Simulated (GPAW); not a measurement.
System: Si (space group P6/mmm).

How it was computed, with GPAW 26.7.0: PAW DFT in plane waves, on a grid or in atomic orbitals, no spin polarisation; energies at scaled volumes of the given cell, shape and fractions fixed, counted from the fit's minimum, third-order Birch-Murnaghan fit. All runs: no spin polarisation.

k mesh 12×12×11; occupations Fermi–Dirac; smearing width 0.05 eV; potentials GPAW PAW data sets (gpaw data 1.2.1); wave cutoff 600 eV.

Predict the energy against volume, with one curve for each functional. The cases: r2SCAN; PBE.

The fitted equilibrium volumes, smallest first, are r2SCAN 14.974, PBE 15.126 Å³/atom. The fitted bulk moduli, smallest first, are PBE 108.3, r2SCAN 113.4 GPa.

r2SCAN:
| volume (Å³/atom) | energy (meV/atom) |
| --- | --- |
| 13.79 | 38.66 |
| 14.08 | 21.07 |
| 14.37 | 9.15 |
| 14.67 | 2.30 |
| 14.96 | 0.00 |
| 15.25 | 1.80 |
| 15.55 | 7.27 |

PBE:
| volume (Å³/atom) | energy (meV/atom) |
| --- | --- |
| 13.79 | 47.55 |
| 14.08 | 27.88 |
| 14.37 | 13.88 |
| 14.67 | 4.96 |
| 14.96 | 0.62 |
| 15.25 | 0.37 |
| 15.55 | 3.77 |

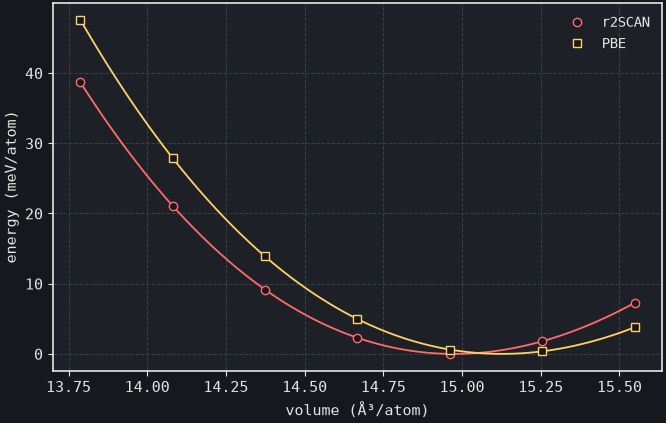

Keep in mind: the atomic fractions, and in a volume scan the shape, are frozen while scaling, which makes layered, chain and framework solids too stiff.

Wall times: PBE equation of state, 44 s on one thread of AMD EPYC 7B13 (Zen 3); r2SCAN equation of state, 67 s on 4 MPI ranks of Arm Neoverse V1. Each time covers all that its run computed. The hosts were shared with other jobs, which can slow a run.
